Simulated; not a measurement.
A periodic structure is given below.

```xyz
4
Lattice="3.9660 0.0000 0.0000 0.0000 3.9660 0.0000 0.0000 0.0000 3.9660" Properties=species:S:1:pos:R:3 pbc="T T T"
Ta    0.0000    0.0000    0.0000
Ta    0.0000    1.9830    1.9830
Ta    1.9830    0.0000    1.9830
Ta    1.9830    1.9830    0.0000
```

What crystal do these data define?

Answer. The element is tantalum. The lattice is face-centred cubic and the space group Fm-3m (No. 225). The arrangement is known as face-centred cubic (Cu type). The cell holds four atoms. Ta is coordinated by twelve Ta in a cuboctahedral arrangement at 2.80 Å. The bonds build a three-dimensional framework.

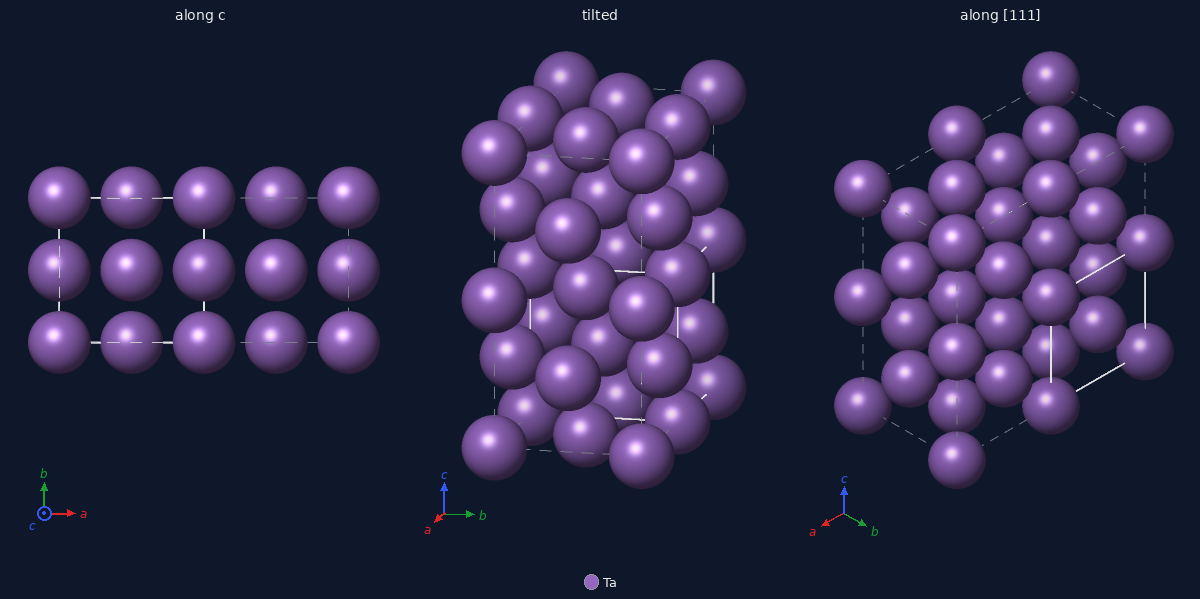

View along the c axis, slightly off an axis and along [111], drawn as a spheres-only model. The structure is repeated 2×1×2 times; solid lines mark one conventional unit cell.

Provenance: a structure as deposited in the Crystallography Open Database. It was relaxed with DFT LDA, scalar-relativistic, plane waves, PAW under a constraint or pressure on the cell, so some stress remains.

At this level of theory the cell isn't at rest (compressed, at 35 GPa), so its distances can differ from those at equilibrium, the more so the softer the solid.

Timing: the LDA cell relaxation behind this took 15 s of wall time on one thread of Intel Xeon Platinum 8375C (Ice Lake), with a peak memory of 0.39 GiB. Command: `dft run input.yaml --threads 1 --pin off --max-ram 3072MiB --backend cpu --events-out ev --progress --plain --runs-dir out`. The host was shared, and the program was a development build.
